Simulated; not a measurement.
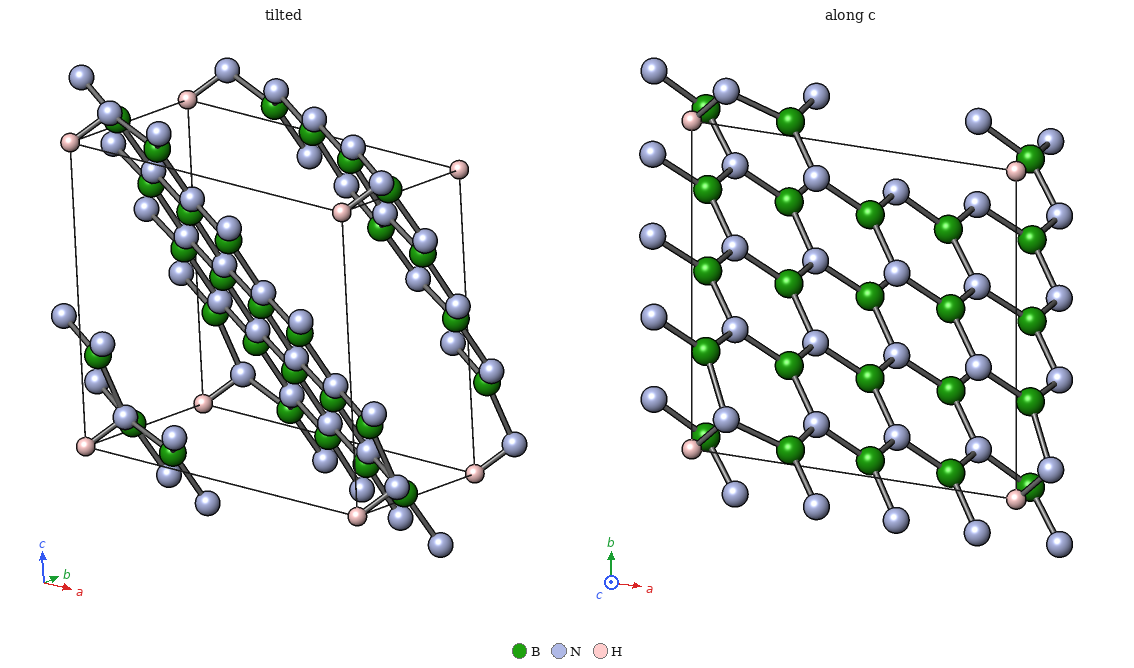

Shown here is a ball-and-stick view of the crystal, taken slightly off an axis and along the c axis. Lines trace the edges of the simulation cell. Some neighbours outside the box are added. Cell: a = 6.660 Å, b = 6.660 Å, c = 6.660 Å, α = 97.63°, β = 97.63°, γ = 97.63°.

Notes on the structure:

- Formula: B16HN16.
- In the cell are 16 B, 1 H, 16 N, which makes 1 formula unit.
- The neighbours of B are three N in a distorted trigonal planar arrangement at about 1.4 to 1.5 Å. About every H there is one N at about 1.0 Å.
- The contacts within bonding distance build B16HN16 layers parallel to (111).

The structure comes from a structure listed in the Materials Project, repeated into a supercell with a point defect put in. The atoms were relaxed in a fixed cell with DFT PBE+D3(BJ), scalar-relativistic, plane waves, PAW.

Time and hardware: the PBE+D3(BJ) relaxation behind this (33 atoms in its input) took 62 s of wall time on 4 threads of Arm Neoverse V2, with a peak memory of 0.78 GiB. The host was shared with other jobs. The program was a development build.
